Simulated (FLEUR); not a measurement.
**CdTe: 5 runs along one coordinate**

System: CdTe (F-43m, 2 atoms in the cell).
Method: Kohn-Sham DFT of a periodic cell, WC, all-electron, no spin polarisation (FLEUR MaX-R8.1 (patched build s14)).

The 5 runs differ only in the geometry, by an even scaling of the cell at fixed fractional positions. The structure derives from an entry of the Crystallography Open Database.

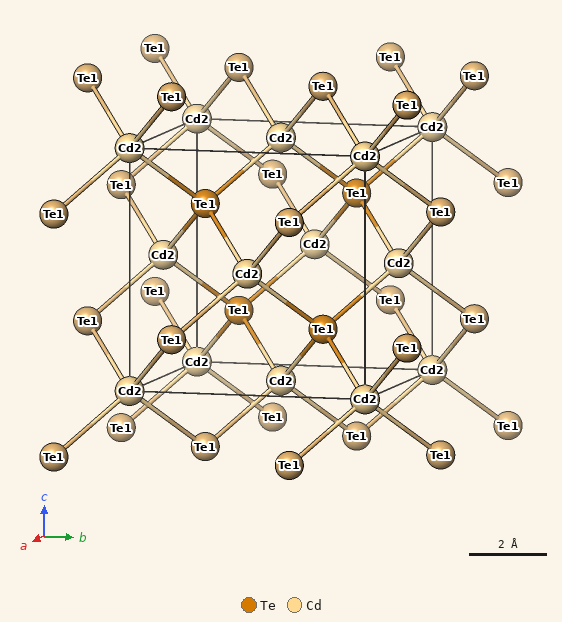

Figure 1. The structure of run 3 (ball-and-stick view of the cell 4 times as large as that of the calculation, set on its symmetry axes, seen slightly off an axis; neighbours outside the cell are drawn fainter; atoms are numbered from 1 in the order of the input).

### Input of run 3
```
<?xml version="1.0" encoding="UTF-8" standalone="no"?>
<fleurInput fleurInputVersion="0.39">
   <comment>
      CdTe                                                                                                
   </comment>
   <calculationSetup>
      <cutoffs Kmax="3.8" Gmax="11.8" GmaxXC="11.8" numbands="0"/>
      <scfLoop itmax="60" minDistance="0.00001" maxIterBroyd="15" imix="Anderson" alpha="0.05" precondParam="0.0" spinf="2.0"/>
      <coreElectrons ctail="T" frcor="F" kcrel="0" coretail_lmax="0"/>
      <xcFunctional name="wc" relativisticCorrections="F"/>
      <magnetism jspins="1"/>
      <soc l_soc="F" theta="0.0" phi="0.0" spav="F"/>
      <expertModes spex="0" secvar="F"/>
      <geometryOptimization l_f="F" forcealpha="1.0" forcemix="BFGS" epsdisp="0.00001" epsforce="0.00001"/>
      <ldaU l_linMix="F" mixParam="0.05" spinf="1.0"/>
   </calculationSetup>
   <cell>
      <bzIntegration valenceElectrons="42.0" mode="hist" fermiSmearingEnergy="0.00183747">
         <kPointListSelection listName="default-1"/>
         <!-- k-points included here -->
         <xi:include xmlns:xi="http://www.w3.org/2001/XInclude" href="kpts.xml"> </xi:include>
      </bzIntegration>
      <!-- symmetry operations included here -->
      <xi:include xmlns:xi="http://www.w3.org/2001/XInclude" href="sym.xml"> </xi:include>
      <bulkLattice scale="1.0000000000">
         <bravaisMatrix>
            <row-1>    0.0000000000000000     6.0565722293429998     6.0565722293429998</row-1>
            <row-2>    6.0565722293429998     0.0000000000000000     6.0565722293429998</row-2>
            <row-3>    6.0565722293429998     6.0565722293429998     0.0000000000000000</row-3>
         </bravaisMatrix>
      </bulkLattice>
   </cell>
   <atomSpecies>
      <species name="Tellurium (Te)" element="Te" atomicNumber="52">
         <mtSphere radius="2.23" gridPoints="761" logIncrement="0.017"/>
         <atomicCutoffs lmax="9" lnonsphr="7"/>
         <electronConfig flipSpins="F">
            <coreConfig>(1s1/2) (2s1/2) (2p1/2) (2p3/2) (3s1/2) (3p1/2) (3p3/2) (4s1/2) (3d3/2) (3d5/2)</coreConfig>
            <valenceConfig>(4p1/2) (4p3/2) (5s1/2) (4d3/2) (4d5/2) (5p1/2) (5p3/2)</valenceConfig>
            <stateOccupation state="(5p1/2)" spinUp="0.666667" spinDown="0.666667"/>
            <stateOccupation state="(5p3/2)" spinUp="1.333333" spinDown="1.333333"/>
         </electronConfig>
         <energyParameters s="5" p="5" d="5" f="4"/>
         <lo type="SCLO" l="1" n="4" eDeriv="0"/>
         <lo type="SCLO" l="1" n="4" eDeriv="1"/>
         <lo type="SCLO" l="2" n="4" eDeriv="0"/>
         <lo type="SCLO" l="2" n="4" eDeriv="1"/>
         <lo type="SCLO" l="0" n="5" eDeriv="2"/>
         <lo type="SCLO" l="3" n="4" eDeriv="2"/>
      </species>
      <species name="Cadmium (Cd)" element="Cd" atomicNumber="48">
         <mtSphere radius="2.48" gridPoints="847" logIncrement="0.015"/>
         <atomicCutoffs lmax="10" lnonsphr="8"/>
         <electronConfig flipSpins="F">
            <coreConfig>(1s1/2) (2s1/2) (2p1/2) (2p3/2) (3s1/2) (3p1/2) (3p3/2) (3d3/2) (3d5/2)</coreConfig>
            <valenceConfig>(4s1/2) (4p1/2) (4p3/2) (5s1/2) (4d3/2) (4d5/2)</valenceConfig>
         </electronConfig>
         <energyParameters s="5" p="5" d="4" f="4"/>
         <lo type="SCLO" l="0" n="4" eDeriv="0"/>
         <lo type="SCLO" l="1" n="4" eDeriv="0"/>
         <lo type="SCLO" l="1" n="4" eDeriv="1"/>
         <lo type="SCLO" l="2" n="4" eDeriv="2"/>
         <lo type="SCLO" l="3" n="4" eDeriv="2"/>
      </species>
   </atomSpecies>
   <atomGroups>
      <atomGroup species="Tellurium (Te)">
         <relPos label="                   1">-1.000/4.000 -1.000/4.000 -1.000/4.000</relPos>
         <force calculate="T" relaxXYZ="TTT"/>
      </atomGroup>
      <atomGroup species="Cadmium (Cd)">
         <relPos label="                   2">.0000000000 .0000000000 .0000000000</relPos>
         <force calculate="T" relaxXYZ="TTT"/>
      </atomGroup>
   </atomGroups>
   <output dos="F" band="F" slice="F">
      <checks vchk="F" cdinf="F"/>
      <bandDOS minEnergy="-.5*Htr" maxEnergy="0.5*Htr" sigma="0.015" storeEVData="T"/>
      <vacuumDOS vacdos="F" integ="F" star="F" nstars="0" locx1="0.0" locy1="0.0" locx2="0.0" locy2="0.0" nstm="0" tworkf="0.0"/>
      <unfoldingBand unfoldBand="F" supercellX="1" supercellY="1" supercellZ="1"/>
      <plotting iplot="0" polar="F">
         <plot TwoD="T" vec1="  1.0  0.0  0.0" vec2="  0.0  1.0  0.0" vec3="  0.0  0.0  1.0" zero="  0.0  0.0  0.0" file="plot"/>
      </plotting>
      <chargeDensitySlicing numkpt="0" minEigenval="0.0" maxEigenval="0.0" nnne="0" pallst="F"/>
      <specialOutput eonly="F"/>
      <magneticCircularDichroism mcd="F" energyLo="-10.0" energyUp="0.0"/>
   </output>
  <!-- We include the file relax.xml here to enable relaxations (see documentation) -->
  <xi:include xmlns:xi="http://www.w3.org/2001/XInclude" href="relax.xml"> <xi:fallback/> </xi:include>
</fleurInput>
```

Command:
```bash
inpgen -f crystal.txt -profile fastHighL; fleur
```

Lattice vectors (Å) and fractional positions of run 3:
```
   0.000000    3.205000    3.205000
   3.205000    0.000000    3.205000
   3.205000    3.205000    0.000000
Te  0.750000  0.750000  0.750000
Cd  0.000000  0.000000  0.000000
```

Run 2 has the same physical settings and fractional positions; its lattice vectors (Å) are:
```
   0.000000    3.161684    3.161684
   3.161684    0.000000    3.161684
   3.161684    3.161684    0.000000
```

### Results, with one run withheld

```tsv
run	volume per atom (Å³)	free energy per atom, from the lowest run given (meV)	gap on the mesh (eV)
1	30.947	46.92	0.91
2	31.605	?	?
3	32.922	6.33	0.73
4	34.239	0.00	0.61
5	34.897	2.45	0.56
```

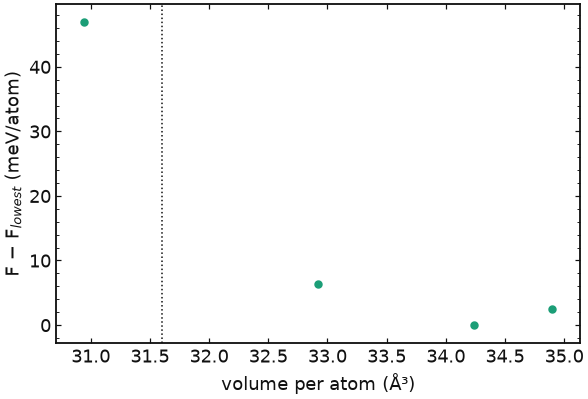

Figure 2. Free energy per atom of the runs given; the dotted line marks run 2.

What should run 2 give?

A quadratic polynomial in V^(−2/3) (the Birch–Murnaghan form), fitted to the 4 runs given, misses them by at most 0.18 meV per atom. With x = V^(−2/3) − 0.09682 Å⁻², it reads F = 3.7573 + 4058.1 x + 1.1374e+06 x² (meV per atom). At run 2 it gives 28.59 meV per atom, and the run itself gives 29.11. The fit has its minimum at 34.132 Å³ per atom, where V d²F/dV² gives 42.9 GPa: the bulk modulus at this level, since symmetry fixes the shape and the positions. The gap on the mesh goes, without turning, from 0.91 eV in run 1 to 0.56 eV in run 5; run 2 has 0.85 eV. These are gaps of this functional on this mesh, which can miss the band edges; they aren't the measured gap.

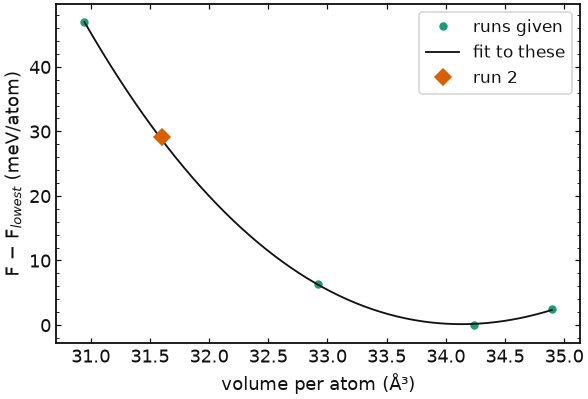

Figure 3. The fit and the withheld run.

### Output (run 2)
```
Welcome to FLEUR        (www.flapw.de)
      MaX-Release 8.1          (www.max-centre.eu)

 ========== k-point set info ==========
 Selected k-point list: default-1
 k-point list type: mesh
 7 x 7 x 7
 Number of k points: 20

 ------------Calculation Setup---------------------------
 Number of OMP-threads    :            1
 Number of basis functions:          495
 Approximate size of matrices (H+S) per k-point:         0.007 GB
 --------------------------------------------------------

 Iteration:     1   Distance:       5.76036375 me/bohr^3

 Iteration:     2   Distance:       5.30851960 me/bohr^3

 Iteration:     3   Distance:       3.21287169 me/bohr^3

 Iteration:     4   Distance:       0.93900760 me/bohr^3

 Iteration:     5   Distance:       0.67880268 me/bohr^3

 Iteration:     6   Distance:       0.12831320 me/bohr^3

 Iteration:     7   Distance:       0.08893312 me/bohr^3

 Iteration:     8   Distance:       0.03645840 me/bohr^3

 Iteration:     9   Distance:       0.00479547 me/bohr^3

 Iteration:    10   Distance:       0.00363515 me/bohr^3

 Iteration:    11   Distance:       0.00030914 me/bohr^3

 Iteration:    12   Distance:       0.00015346 me/bohr^3

 Iteration:    13   Distance:       0.00003197 me/bohr^3

 Iteration:    14   Distance:       0.00000451 me/bohr^3

 ********************************************************************
 Run finished successfully
 Stop message:
   all done
 ********************************************************************
```

Cost: 5 timed runs behind this (WC equation of state; inputs of 2 atoms) took 36 to 40 s of wall time each (median 38 s), on one thread of AMD EPYC 7R43 (Zen 3). The hosts were shared with other jobs.
